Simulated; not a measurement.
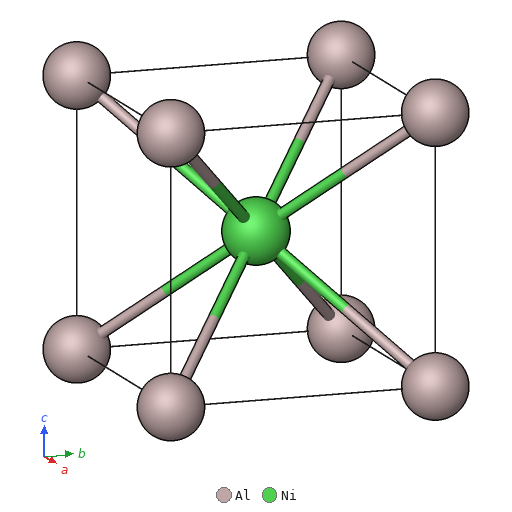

System: AlNi, space group Pm-3m (No. 221). The picture shows the cell.

Starting cell:
```
CELL_PARAMETERS angstrom
2.88100 0.00000 0.00000
0.00000 2.88100 0.00000
0.00000 0.00000 2.88100
ATOMIC_POSITIONS crystal
Al 0.00000 0.00000 0.00000
Ni 0.50000 0.50000 0.50000
```

Computed with an electronic-structure code: biaxial strain in the xy plane and strain along z of a crystal, fractional coordinates fixed, by plane-wave density functional theory with PAW datasets, free energies less that of the undisturbed cell. Level: PBE, no spin polarisation.

| setting | value |
| --- | --- |
| wave cutoff | 420 eV |
| k mesh | 16×16×16 |
| occupations | Gaussian |
| smearing width | 0.15 eV |
| k shift | (0, 0, 0) (mesh steps) |
| start | as given |

Predict the map of the energy change over strain zz and strain xx = yy. The grid: strain zz −0.08, −0.04, 0, 0.04, 0.08 ; strain xx = yy −0.08, −0.04, 0, 0.04, 0.08.

At the origin the energy is lower than all eight neighbouring grid points, so a minimum lies at or close to the given structure. The energy change is least, 0 meV/atom, at strain zz of 0 and strain xx = yy of 0, and largest, 509 meV/atom, at strain zz of −0.08 and strain xx = yy of −0.08. Near the origin the softest direction lies along strain zz, turned by about 24° so that strain xx = yy takes the opposite sign; the curvature across the valley is 9.0 times that along it.

Energy change (meV/atom); rows strain xx = yy, columns strain zz:
```csv
,-0.08,-0.04,0,0.04,0.08
-0.08,509,351,237,158,108
-0.04,223,121,60,29,21
0,78,21,0,6,31
0.04,38,16,27,60,110
0.08,76,81,116,171,240
```

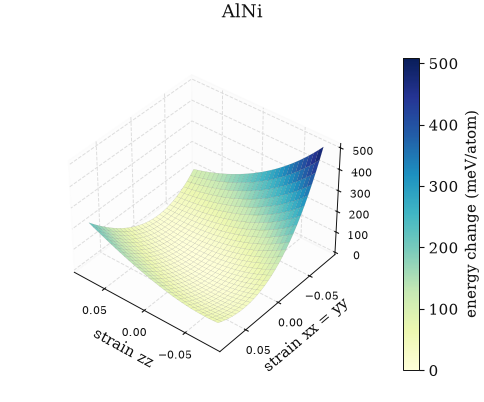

Keep in mind: no spin polarisation, a magnetic state may lie lower; reference crystal is not relaxed.

Time and hardware: 25 of the runs behind this (PBE single point; inputs of 2 atoms) took 6.7 to 25 s of wall time each (median 16 s), on one thread of Intel Xeon at 2.5 GHz (Skylake/Cascade Lake). Launch command: `dft run input.yaml --threads 1 --pin off --max-ram 2560MiB --backend cpu --events-out ev --progress --plain --runs-dir out`. The hosts were shared, so the times are rough. The program was a development build.
